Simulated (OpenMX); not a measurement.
**MgF2: 7 runs along one coordinate**

System: MgF2 (P4₂/mnm, 6 atoms in the cell).
Method: Kohn-Sham DFT of a periodic cell, LDA, OpenMX 2013 LDA set, no spin polarisation (OpenMX 3.8.5).

The 7 runs differ only in the geometry, by an even scaling of the cell at fixed fractional positions. The structure derives from an entry of the Crystallography Open Database.

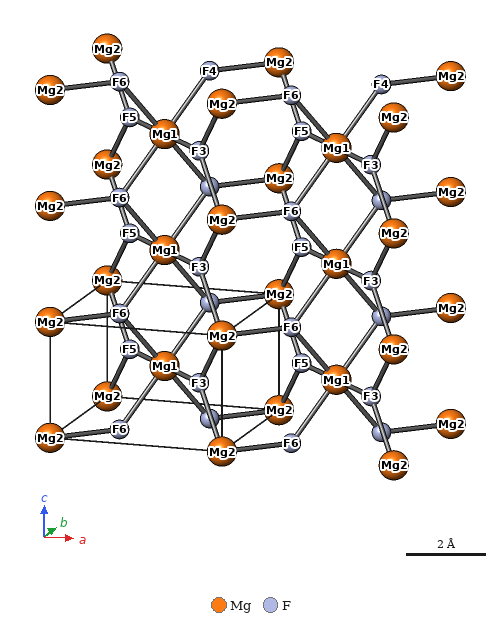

Figure 1. The structure of run 4 (ball-and-stick view of the cell of the calculation, repeated 2 × 1 × 3, seen slightly off an axis; atoms are numbered from 1 in the order of the input).

## Input of run 4
```
System.CurrrentDirectory             ./
System.Name                          MgF2
DATA.PATH                            ./DFT_DATA13
level.of.stdout                      1
level.of.fileout                     0
Species.Number                       2
<Definition.of.Atomic.Species
  Mg  Mg7.0-s3p2d1           Mg_CA13
  F   F6.0-s2p2d1            F_CA13
Definition.of.Atomic.Species>

Atoms.Number                         6
Atoms.SpeciesAndCoordinates.Unit     FRAC
<Atoms.SpeciesAndCoordinates
    1  Mg    0.5000000000    0.5000000000    0.5000000000   4.000  4.000
    2  Mg    0.0000000000    0.0000000000    0.0000000000   4.000  4.000
    3  F     0.8030000000    0.1970000000    0.5000000000   3.500  3.500
    4  F     0.6970000000    0.6970000000    0.0000000000   3.500  3.500
    5  F     0.1970000000    0.8030000000    0.5000000000   3.500  3.500
    6  F     0.3030000000    0.3030000000    0.0000000000   3.500  3.500
Atoms.SpeciesAndCoordinates>

Atoms.UnitVectors.Unit               Ang
<Atoms.UnitVectors
     4.6250000000    0.0000000000    0.0000000000
     0.0000000000    4.6250000000    0.0000000000
     0.0000000000    0.0000000000    3.0520000000
Atoms.UnitVectors>

scf.XcType                           LDA
scf.SpinPolarization                 off
scf.ElectronicTemperature            580.226
scf.energycutoff                     500.0
scf.maxIter                          100
scf.EigenvalueSolver                 band
scf.Kgrid                            7 7 9
scf.Mixing.Type                      rmm-diisk
scf.Init.Mixing.Weight               0.05
scf.Min.Mixing.Weight                0.001
scf.Max.Mixing.Weight                0.3
scf.Mixing.History                   25
scf.Mixing.StartPulay                8
scf.criterion                        1.0e-8
scf.stress.tensor                    on
MD.Type                              nomd
Band.dispersion                      on
Band.Nkpath                          9
<Band.kpath
   11   0.000000  0.000000  0.000000    0.000000  0.500000  0.000000  G X
   11   0.000000  0.500000  0.000000    0.500000  0.500000  0.000000  X M
   15   0.500000  0.500000  0.000000    0.000000  0.000000  0.000000  M G
   16   0.000000  0.000000  0.000000    0.000000  0.000000  0.500000  G Z
   11   0.000000  0.000000  0.500000    0.000000  0.500000  0.500000  Z R
   11   0.000000  0.500000  0.500000    0.500000  0.500000  0.500000  R A
   15   0.500000  0.500000  0.500000    0.000000  0.000000  0.500000  A Z
   16   0.000000  0.500000  0.000000    0.000000  0.500000  0.500000  X R
   16   0.500000  0.500000  0.000000    0.500000  0.500000  0.500000  M A
Band.kpath>
```

Command:
```bash
openmx MgF2.dat -nt 1 > MgF2.std
```

Run 6 has the same physical settings and fractional positions; its lattice vectors (Å) are:
```
   4.685862    0.000000    0.000000
   0.000000    4.685862    0.000000
   0.000000    0.000000    3.092163
```

## Results, with one run withheld

| run | volume per atom (Å³) | free energy per atom, from the lowest run given (meV) | gap on the mesh (eV) |
| --- | --- | --- | --- |
| 1 | 10.228 | 5.57 | 7.26 |
| 2 | 10.445 | 1.13 | 7.10 |
| 3 | 10.663 | 0.00 | 6.94 |
| 4 | 10.881 | 1.90 | 6.80 |
| 5 | 11.098 | 6.56 | 6.65 |
| 6 | 11.316 | ? | ? |
| 7 | 11.534 | 22.98 | 6.39 |

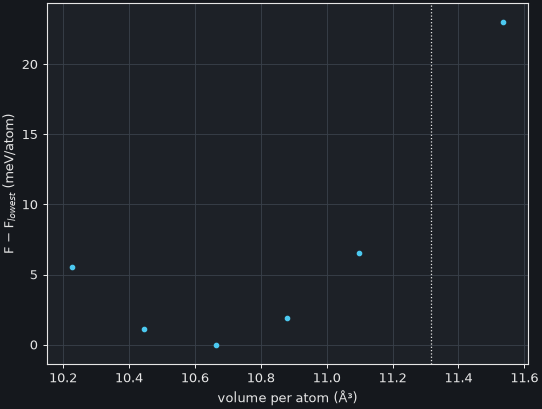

Figure 2. Free energy per atom of the runs given; the dotted line marks run 6.

Fit the runs given and predict run 6.

A cubic polynomial in V^(−2/3) (the Birch–Murnaghan form), fitted to the 6 runs given, misses them by at most 0.02 meV per atom. With x = V^(−2/3) − 0.20474 Å⁻², it reads F = 0.81331 − 806.6 x + 1.9228e+05 x² + 39077 x³ (meV per atom). At run 6 it gives 13.65 meV per atom, and the run itself gives 13.67. The fit has its minimum at 10.631 Å³ per atom, where V d²F/dV² gives 110 GPa. Cell shape and fractional positions are held, so this is the stiffness under even scaling; the relaxed bulk modulus wasn't computed. The gap on the mesh goes, without turning, from 7.26 eV in run 1 to 6.39 eV in run 7; run 6 has 6.52 eV. These are gaps of this functional on this mesh, which can miss the band edges; they aren't the measured gap.

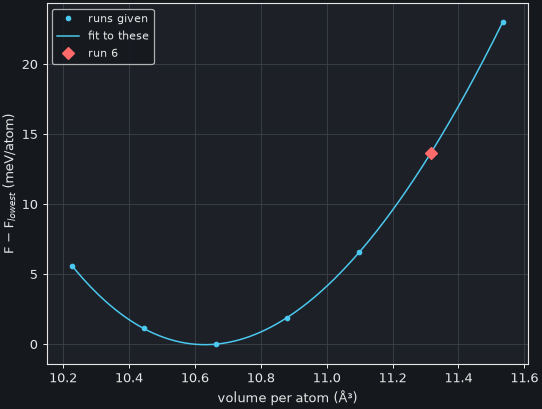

Figure 3. The fit and the withheld run.

## Some lines of the output (run 6)
```
[...]
  Cell_Volume =    458.181816891266 (Bohr^3)
        Total energy (Hartree) at MD = 1
   kloop=0
   kloop=1
   kloop=220
```

Notes: With a small basis of atomic orbitals these values can differ much from converged plane-wave results.

Wall-clock times with 6 atoms in the input: LDA single point (6 runs), 3 to 3.6 min each; LDA band structure, 3.4 min. They ran on one thread of Arm Neoverse V2. The times give a sense of scale, and aren't a controlled comparison. The hosts were shared, so the times are rough.
